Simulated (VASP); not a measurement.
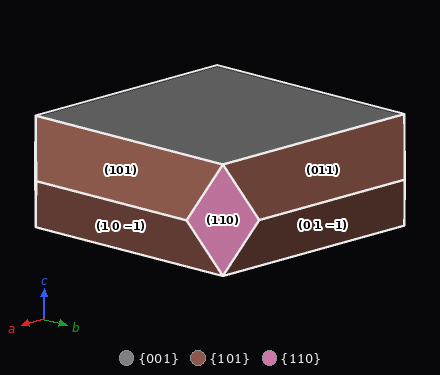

LaMnSbO, space group P4/nmm (No. 129), a = 4.320 Å, b = 4.320 Å, c = 9.729 Å, α = 90.00°, β = 90.00°, γ = 90.00°. Crystal habit computed by the BFDH rule (growth rate of a face proportional to 1/d, systematic absences taken into account). This is a geometric estimate, not an energy calculation. Source: a cell listed in the Materials Project, as set up for an electronic-structure calculation. Forms under 0.4 % of the area are left out.

Describe the habit.

Answer. It is plate-like. Widths along a, b and c stand as 1.00 : 1.00 : 0.37.

List the forms with their spacings and shares.

Answer.
```json
{"form": "{001}", "faces": "2", "d (Å)": "9.729", "share of area (%)": "50.0"}
{"form": "{101}", "faces": "8", "d (Å)": "3.948", "share of area (%)": "43.8"}
{"form": "{110}", "faces": "4", "d (Å)": "3.055", "share of area (%)": "6.2"}
```

The PBE single point behind this (8 atoms in its input) took 11 min on one MPI rank of Intel Xeon Platinum 8375C (Ice Lake). The command was `mpirun -np 1 vasp_std > vasp.out`. The host was shared with other jobs, which can slow a run.
